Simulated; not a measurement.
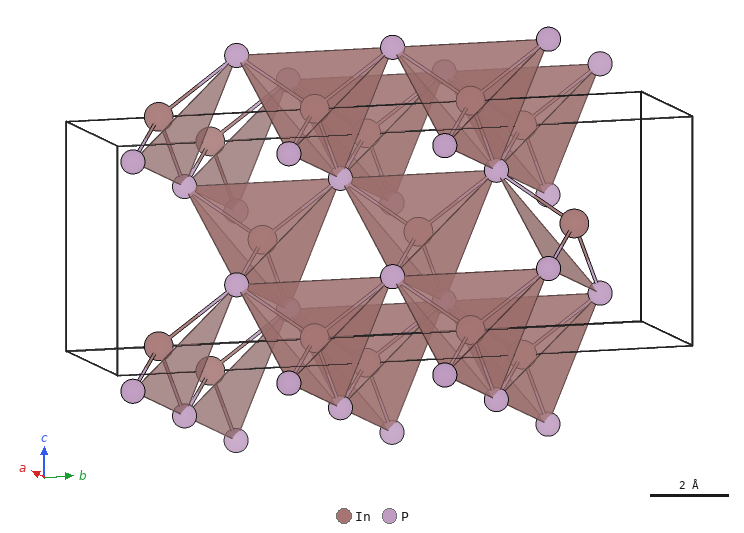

A polyhedral rendering, viewed from a general direction. One conventional unit cell is outlined, and atoms on its boundary appear in each equivalent place. Some neighbours outside the box are added. Cell: a = 4.214 Å, b = 15.536 Å, c = 5.960 Å, α = 90.00°, β = 90.00°, γ = 90.00°.

It has the composition InP. It is primitive orthorhombic, space group Pmn2_1 (No. 31). Content of the cell: 6 In, 6 P (Z = 6). In takes three kinds of site: 2a with three P in a trigonal pyramidal arrangement at about 2.6 Å; 2a with four P in a tetrahedral arrangement at about 2.6 Å; 2a with four P in a tetrahedral arrangement at about 2.6 Å. P takes three kinds of site: 2a with three In in a trigonal pyramidal arrangement at about 2.6 Å; 2a with four In in a tetrahedral arrangement at about 2.6 Å; 2a with four In in a tetrahedral arrangement at about 2.6 Å. The contacts within bonding distance build InP layers parallel to (010).

Provenance: a structure based on an entry of the Crystallography Open Database, from which, or from its relaxed cell, a slab was cut. Earlier steps of the study, as a rule a relaxation of our own, may have changed the cell and positions, so they can lie some per cent off the listed ones. The program was used for an electronic-structure calculation on it.

At this level of theory the run's own cell isn't at rest (forces up to 1.5 eV/Å), so its distances can differ from those at equilibrium, the more so the softer the solid.

The PBE single point behind this (12 atoms in its input) took 64 s of wall time on one thread of Intel Xeon at 2.7 GHz, with a peak memory of 0.73 GiB. The command was `dft run input.yaml --threads 1 --pin off --max-ram 2560MiB --backend cpu --events-out ev --progress --plain --runs-dir out`. The host was shared, and the program was a development build.
